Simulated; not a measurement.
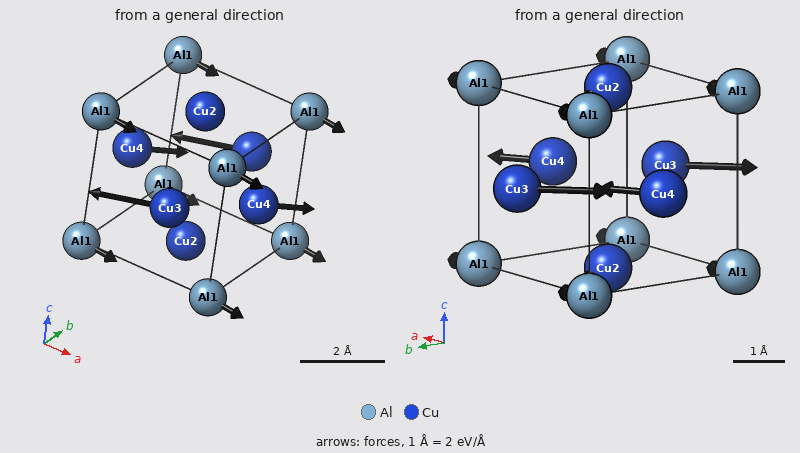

The crystal in a spheres-only representation, seen from two general directions. The simulation cell is drawn as a box. The arrows are the computed forces on the atoms.

System: AlCu$_{3}$. The numbers come from an electronic-structure code, DFT PBE, scalar-relativistic, plane waves, PAW, using a plane-wave cutoff of 420 eV, the zone sampled with 10×10×10 points, Gaussian smearing of 0.1 eV, no spin polarisation.

Question: Judging by the arrows, is the geometry relaxed?

Answer: No. The atoms still feel forces of up to about 3.1 eV/Å, far above a usual threshold of 0.01 to 0.03 eV/Å.

Question: Find the atom with the largest force.

Answer: Cu3, about 3.1 eV/Å.

It goes back to a structure listed in the Materials Project. The cell was then strained or its atoms displaced on purpose. It was run through an electronic-structure code as a DFT input.

The PBE single point behind this (4 atoms in its input) took 50 s (wall time) on one thread (processor not recorded). The program was a development build.
